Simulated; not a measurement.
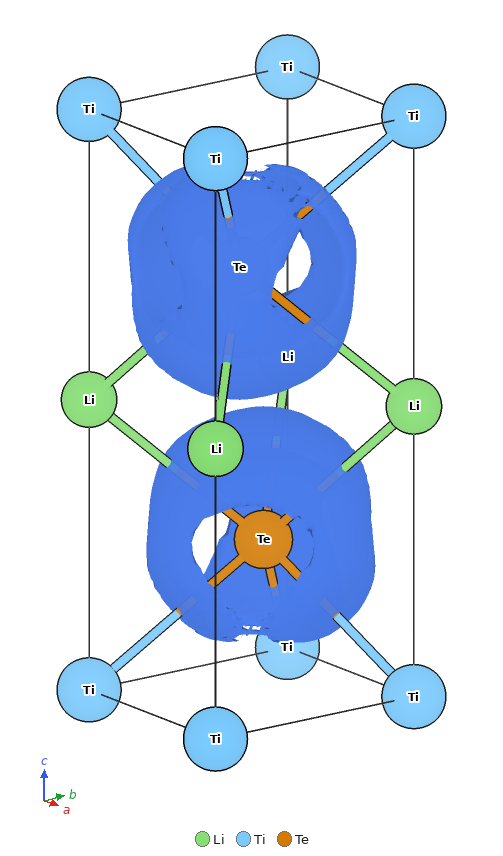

Figure. LiTiTe$_{2}$. Isosurface of the ELF at 0.65 (blue), seen slightly off an axis. Only the valence region is drawn (cores and ρ < 0.01 e/Å³ removed). Sticks mark near contacts.

Space group P-3m1; a cell that goes back to a database of computed crystals (as listed there, or changed since), not necessarily the ambient phase.

Level of theory: DFT, PBE, PAW with the program's default frozen-core files, fully relativistic files with spin-orbit coupling.

```yaml
crystal:
  lattice:
    - [3.94343, 0.00000, 0.00000]
    - [-1.97172, 3.41511, 0.00000]
    - [0.00000, 0.00000, 7.08490]
  atoms:
    - { symbol: Li, position: [0.00000, 0.00000, 0.50000] }
    - { symbol: Ti, position: [0.00000, 0.00000, 0.00000] }
    - { symbol: Te, position: [0.33333, 0.66667, 0.23864] }
    - { symbol: Te, position: [0.66667, 0.33333, 0.76136] }
```

Identify the bonds, lone pairs and shells in this picture.

At this value the surface marks out two regions wrapped around Te (the valence shell of each), counted in one cell of 4 atoms. Any copies at cell faces, edges or corners count once.

Values along some short contacts:
Ti–Te (2.84 Å): the ELF peaks at about 0.70 in the valence shell of Te, 1.3 Å from its nucleus, and is about 0.60 at the midpoint. Li–Te (2.93 Å): the ELF peaks at about 0.75 in the valence shell of Te, 1.4 Å from its nucleus, and is about 0.75 at the midpoint.

Does the calculation make it a metal, or give it a gap?

It has no gap at the Fermi level in this calculation; for some compounds with open d or f shells that is a failure of the functional, or of the magnetic order tried, and not a property.

Time and hardware: the run behind this (4 atoms in its input) needed 2.4 min on 2 threads of Arm Neoverse V2, with a peak memory of 1.3 GiB. Command: `dft run input.yaml --threads 2 --pin off --max-ram 6144MiB --backend cpu --events-out ev --progress --plain --runs-dir out`. The host was shared with other jobs. The program was a development build.
